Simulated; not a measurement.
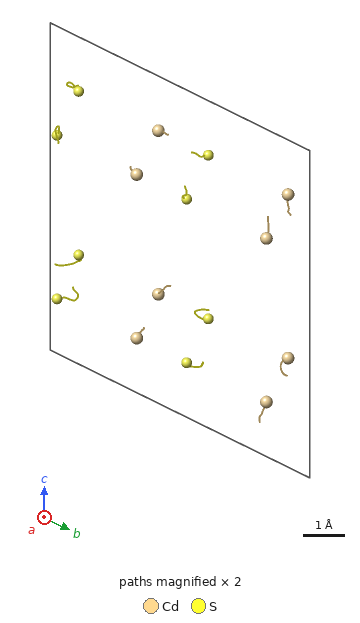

First-principles dynamics of a 16-atom cell of CdS (set up in P6_3mc), 60 fs long. Lines trace each atom's path, in the colour of its element; spheres stand at the starting positions. The excursions are magnified 2 times. Seen along the a axis in the simulation cell.

All numbers below come from DFT PBE, scalar-relativistic, plane waves, PAW. Settings: plane-wave cutoff 420 eV; k-point mesh 2 × 2 × 2; Fermi-Dirac smearing 0.103 eV; volume 1.04 times that of the reference cell; Langevin thermostat and barostat (NPT); set temperature 1200 K; time step 3 fs; friction 0.02 per fs; target pressure 0 GPa.

Q: What do the traces tell about the motion?

A: Root-mean-square distances from the starting positions over the second half, with the common drift of all atoms taken out: S 0.20 Å, Cd 0.19 Å. The run lasts only 60 fs, too short to tell vibration from diffusion. The mean temperature in the second half is 942 K (standard deviation 148 K). The potential energy still changes at the end, so equilibrium isn't shown. The potential energy in the second half lies on average 98.5 meV per atom above the first frame. The mean pressure there is 1.9 GPa. The volume ends +0.8 % from the start.

The run took roughly 10 core-minutes on a shared host.
